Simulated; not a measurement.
**A point defect in InSe: densities and their changes**

Supercell: a = 8.00 Å, b = 13.86 Å, c = 17.04 Å, α = 93.89°, β = 96.74°, γ = 90.00°.

Level of theory: DFT PBE, scalar-relativistic, plane waves, PAW.

Core electrons are frozen (PAW), so the maps are meaningful between the atoms, not at the nuclei.

### 1. The defect

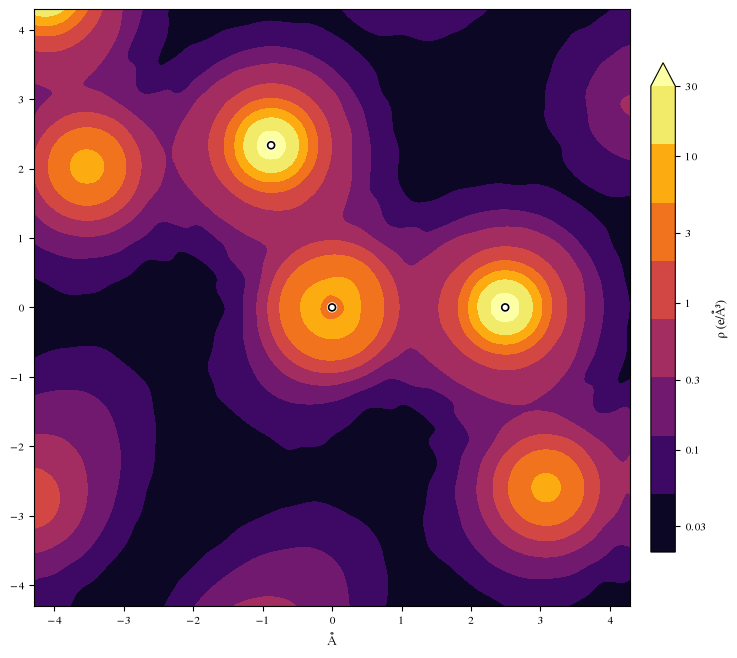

A point defect in InSe, in a 64-site supercell (relaxed): valence pseudo-density, on a plane through the defect site (centre) and two of its neighbours; periodic copies of the defect may show near the edges. Circles mark nuclei.

Host space group R3m; k mesh 2×1×1, Gaussian smearing of 0.05 eV; spin-polarised. Periodic copies of the defect are only 8.0 Å apart, so its states may overlap. The defect started at one place with small seeded moments; other sites and spin states weren't tried.

**Which defect is it: interstitial H, Nb on an indium site or a selenium vacancy?**

Nb on an indium site: the site holds an atom whose density differs from that of its host twins. Counted by group (filled d shells left out), the cell holds 2 valence electrons more than the perfect one.

### 2. Spin

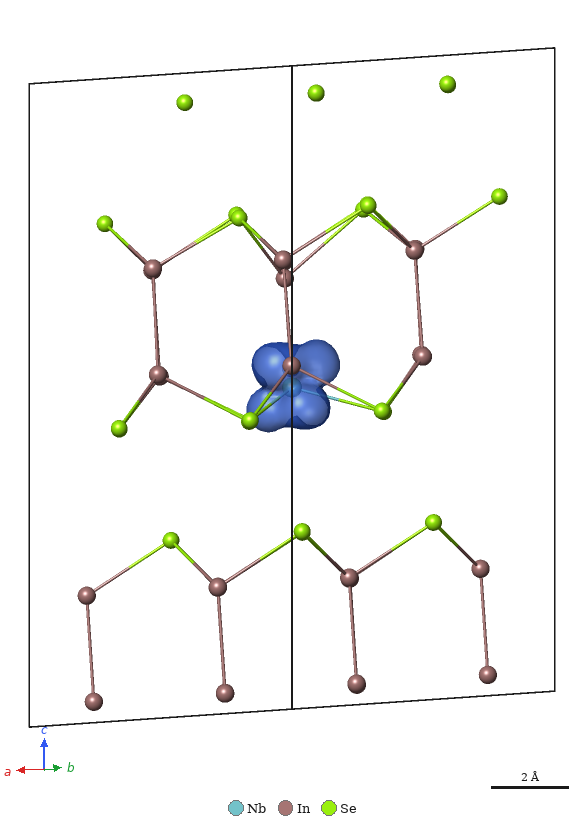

Nb on an indium site in InSe (64-site supercell, relaxed). Spin density (up less down): blue surfaces at +0.06, none at −0.06 e/Å³, in the supercell (defect at the centre) seen along [110].

**What does the spin density show?**

The supercell carries 2.0 μB.
The unpaired spin is localised: about 95 % of it stands above the even share that like atoms far from the site hold, and about 80 % lies on the four atoms within 2.5 Å of the site, out of 64. The largest shares are on the Nb atom at the site (65 %).
Shares are sums over atomic cells sized by the Bader volumes, so neighbours' cells catch the tails of the central atom's orbitals, and their own moments can be near zero or opposite.

### 3. States near the Fermi level

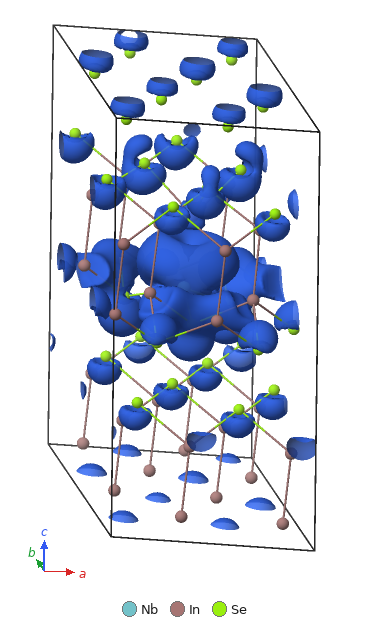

Nb on an indium site in InSe (64-site supercell, relaxed). Density of the Kohn–Sham states between −0.25 and +0.25 eV from the Fermi level, scaled to one electron: blue surface at 0.0015 1/Å³, in the supercell (defect at the centre) seen slightly off an axis.

**Describe this state.**

The summed density of these states is partly localised: about 55 % of it stands above the even share that like atoms far from the site hold, and about 45 % lies on the four atoms within 2.5 Å of the site, out of 64. The largest shares are on the Nb atom at the site (30 %).
- Shares are sums over atomic cells sized by the Bader volumes.
- Projected on a minimal set of atomic orbitals, a measure other than the cells, its character is Nb 4d (40 %), Se 4p (20 %) and In 5s (15 %).
- The window holds 2.5 one-electron states a cell.
- The perfect supercell's gap on this k mesh is 0.4 eV (semilocal functionals narrow gaps, and a coarse mesh can miss the band edges).

### 4. Changing the charge

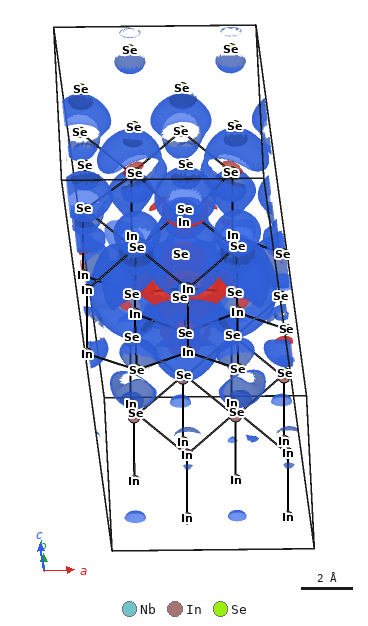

Nb on an indium site in InSe (64-site supercell, charge +1 at the neutral defect's positions). Change of density from the neutral defect, for each electron removed, positive where density is lost: blue surfaces at +0.0015 and red ones at −0.0015 1/Å³, in the supercell (defect at the centre) seen at an oblique angle (the regions close to the nuclei are left out). Cores are masked to 1.0 Å (Nb), 0.9 Å (In) and 0.8 Å (Se).

Host space group R3m; k mesh 2×1×1, Gaussian smearing of 0.05 eV; spin-polarised; the charge is compensated by a uniform background, with no correction for the cell's size. The Nb atom has relaxed 0.5 Å away from where it was put; distances are from its end position. Periodic copies of the defect are only 8.0 Å apart, so its states may overlap. The defect started at one place with small seeded moments; other sites and spin states weren't tried.

**Where does the charge come from or go?**

The map is the change of the whole density, so it holds the host's screening as well as the carrier: about 20 % of it stands above the even share that like atoms far from the site hold, and about 20 % lies on the four atoms within 2.5 Å of the site, out of 64. The largest shares are on the Nb atom at the site (under 10 %).
- Shares are sums over atomic cells sized by the Bader volumes.
- The moment goes from 2.0 to 1.3 μB; a value that isn't whole means levels partly filled under the smearing.
- The charged cell has no gap at its Fermi level and the moment changes by less than the charge: the charge is exchanged largely with partly filled bands or levels, so in this small cell it isn't a clean charge state of the defect, whatever the isolated defect does.

Cost: 5 timed runs behind this (inputs of 64 atoms) took 32 s to 8.4 min of wall time each (median 4.3 min), on 8 threads of Arm Neoverse V2. Launch command: `dft run input.yaml --threads 8 --pin off --max-ram 16384MiB --backend cpu --events-out ev --progress --plain --runs-dir out`. The machines were shared, so the times are rough. The program was a development build.
